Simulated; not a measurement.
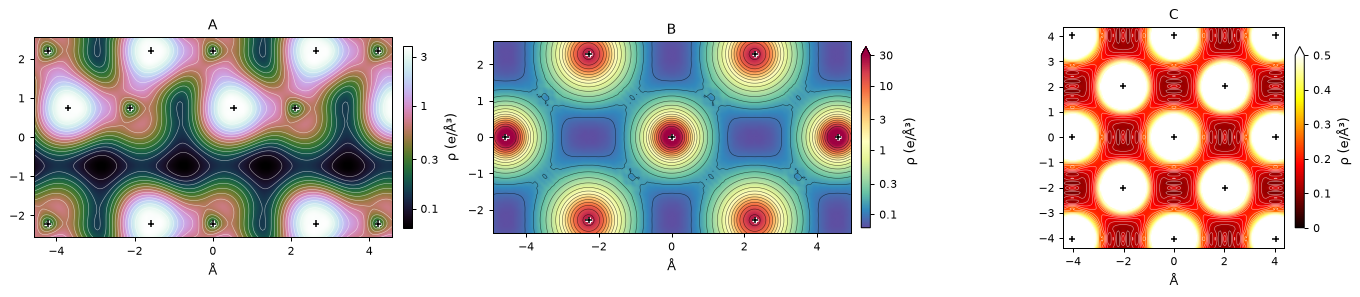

The valence charge density (pseudo) of 3 systems, each on a plane through atoms (crosses mark nuclei in the plane).

These are results of an electronic-structure code, DFT PBE, scalar-relativistic, plane waves, PAW, not measurements.

System 1: BN, the (110) plane of the calculation cell. Space group P6₃mc; a cell that goes back to a database of computed crystals (as listed there, or changed since), not necessarily the ambient phase.

```cif
data_structure
_symmetry_space_group_name_H-M 'P 1'
_symmetry_Int_Tables_number 1
_cell_length_a 2.5546
_cell_length_b 2.5546
_cell_length_c 8.4490
_cell_angle_alpha 90.000
_cell_angle_beta 90.000
_cell_angle_gamma 120.000
_cell_volume 47.75
loop_
_atom_site_label
_atom_site_type_symbol
_atom_site_fract_x
_atom_site_fract_y
_atom_site_fract_z
_atom_site_occupancy
B1 B 0.66667 0.33333 0.49990 1
B2 B 0.66667 0.33333 0.99990 1
B3 B 0.33333 0.66667 0.24990 1
B4 B 0.33333 0.66667 0.74990 1
N1 N 0.66667 0.33333 0.31260 1
N2 N 0.66667 0.33333 0.81260 1
N3 N 0.33333 0.66667 0.06260 1
N4 N 0.33333 0.66667 0.56260 1
```

System 2: NiGe3, the (100) plane of the conventional cell. Space group Pm-3m; started from the Cu3Au (L1_2) prototype, which need not be the ambient phase; the program warned that a starting moment wasn't kept; spin-polarised, but the moments vanished.

```cif
data_structure
_symmetry_space_group_name_H-M 'P 1'
_symmetry_Int_Tables_number 1
_cell_length_a 4.0352
_cell_length_b 4.0352
_cell_length_c 4.0352
_cell_angle_alpha 90.000
_cell_angle_beta 90.000
_cell_angle_gamma 90.000
_cell_volume 65.70
loop_
_atom_site_label
_atom_site_type_symbol
_atom_site_fract_x
_atom_site_fract_y
_atom_site_fract_z
_atom_site_occupancy
Ge1 Ge 0.00000 0.50000 0.50000 1
Ge2 Ge 0.50000 0.00000 0.50000 1
Ge3 Ge 0.50000 0.50000 0.00000 1
Ni1 Ni 0.00000 0.00000 0.00000 1
```

System 3: Ga3Sb, the (001) plane of the conventional cell. Space group I4/mmm; a cell that goes back to a database of computed crystals (as listed there, or changed since), not necessarily the ambient phase.

```
CELL_PARAMETERS angstrom
4.57133 0.00000 0.00000
0.00000 4.57133 0.00000
0.00000 0.00000 8.44065
ATOMIC_POSITIONS crystal
Ga 0.00000 0.50000 0.25000
Ga 0.50000 0.00000 0.75000
Ga 0.50000 0.00000 0.25000
Ga 0.00000 0.50000 0.75000
Ga 0.00000 0.00000 0.50000
Ga 0.50000 0.50000 0.00000
Sb 0.00000 0.00000 0.00000
Sb 0.50000 0.50000 0.50000
```

**Which map belongs to which system?**

Panel A is system 1, BN: the plane holds B and N. B–N (1.57 Å): the density is about 1.4 e/Å³ at the midpoint. Panel B is system 3, Ga3Sb: the plane holds Ga and Sb. Ga–Sb (3.23 Å): the density is about 0.14 e/Å³ at the midpoint. Panel C is system 2, NiGe3: the plane holds Ge and Ni. Ni–Ge (2.85 Å): ρ is about 0.21 e/Å³ halfway.

Wall-clock times: PBE single point (2 runs, 4 to 8 atoms), 1.4 to 43 s each on 1 to 2 threads; PBE cell relaxation (4 atoms), 3.4 min on one thread. They ran on AMD EPYC 9R45 (Zen 5) or Arm Neoverse V1. Launch command of the longest: `dft run input.yaml --threads 1 --pin off --max-ram 2560MiB --backend cpu --events-out ev --progress --plain --runs-dir out`. The times give a sense of scale, and aren't a controlled comparison. The hosts were shared, so the times are rough. The program was a development build.
